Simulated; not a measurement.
Consider In.

Space group Im-3m. The cell comes from a database of computed structures, not from a measurement.

```
In
1.0
     3.76505    0.00000    0.00000
     0.00000    3.76505    0.00000
     0.00000    0.00000    3.76505
In
2
Direct
  0.00000 0.00000 0.00000
  0.50000 0.50000 0.50000
```

Theory: DFT PBE, scalar-relativistic, plane waves, PAW.

> What will a map of ρ − Σ ρ(atoms) show?

In–In (3.26 Å): Δρ is +0.015 e/Å³ at the midpoint.
Over the whole cell, outside the masked cores, the largest gain, 0.015 e/Å³, lies 1.6 Å from an indium nucleus, and the largest loss lies at the edge of the masked core of In.
The rearranged charge, half the integral of |Δρ|, is about 0.12 e an atom.

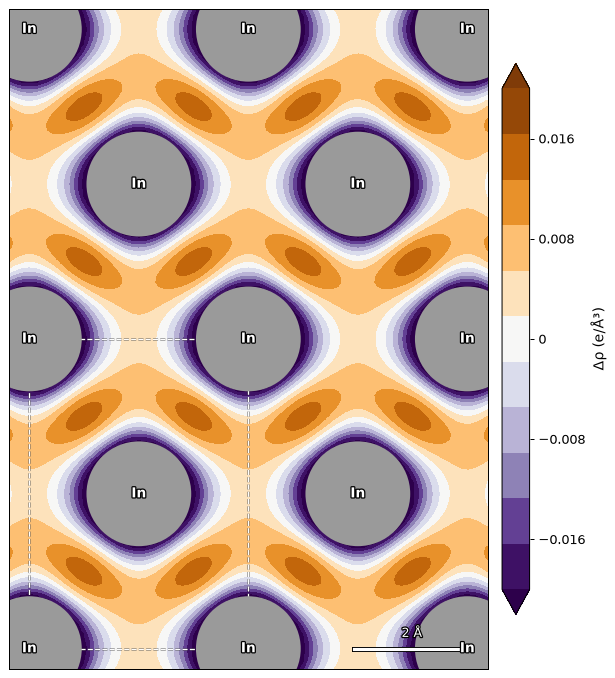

Computed deformation density: a map on the (011̄) plane of the conventional cell, with grey discs over the atomic cores.

Cores are masked to 0.9 Å (In).

In a PAW calculation such maps are meaningful between the atoms, not at the nuclei.

The run behind this took 11 s of wall time on one thread of Arm Neoverse N1, with a peak memory of 0.29 GiB. Launch command: `dft run input.yaml --threads 1 --pin off --max-ram 2560MiB --backend cpu --events-out ev --progress --plain --runs-dir out`. The host was shared with other jobs. The program was a development build.
